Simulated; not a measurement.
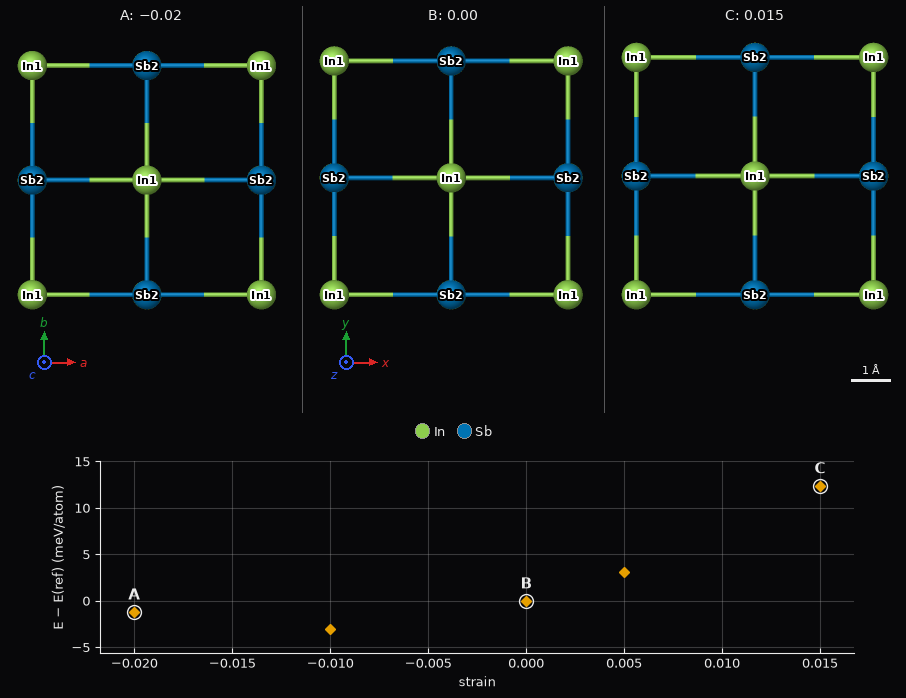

Crystalline InSb (Fm-3m): the cell is strained equally along x and y, with the atoms kept at their fractional coordinates. x, y and z are the Cartesian axes of the input. The lettered frames are marked on the plot. Style: ball-and-stick. Shown: the conventional cell (4 times the calculation's cell), along the c axis. Lengths and directions refer to the drawn axes.

Method: DFT r2SCAN, scalar-relativistic, plane waves, PAW. (plane-wave cutoff 500 eV; k-point mesh 14 × 14 × 14; occupations gaussian; smearing width 0.15 eV; no spin polarisation). Energies (free energies at the smearing named) are counted from the cell as listed in its source, which wasn't relaxed.

What does the scan show?

Answer. The lowest computed point lies at the strain −0.01 (−3.0 meV/atom). The unrelaxed reference is under a pressure of −1.4 GPa, which tilts the curve. The distortion takes the space group from Fm-3m to I4/mmm. At the strain −0.02 the cell of the drawing goes a 6.147 → 6.024 Å, b 6.147 → 6.024 Å.

Cost: 5 of the runs behind this (r2SCAN single point; inputs of 2 atoms) took 15 to 36 s of wall time each (median 32 s), on one thread (processor not recorded). The program was a development build.
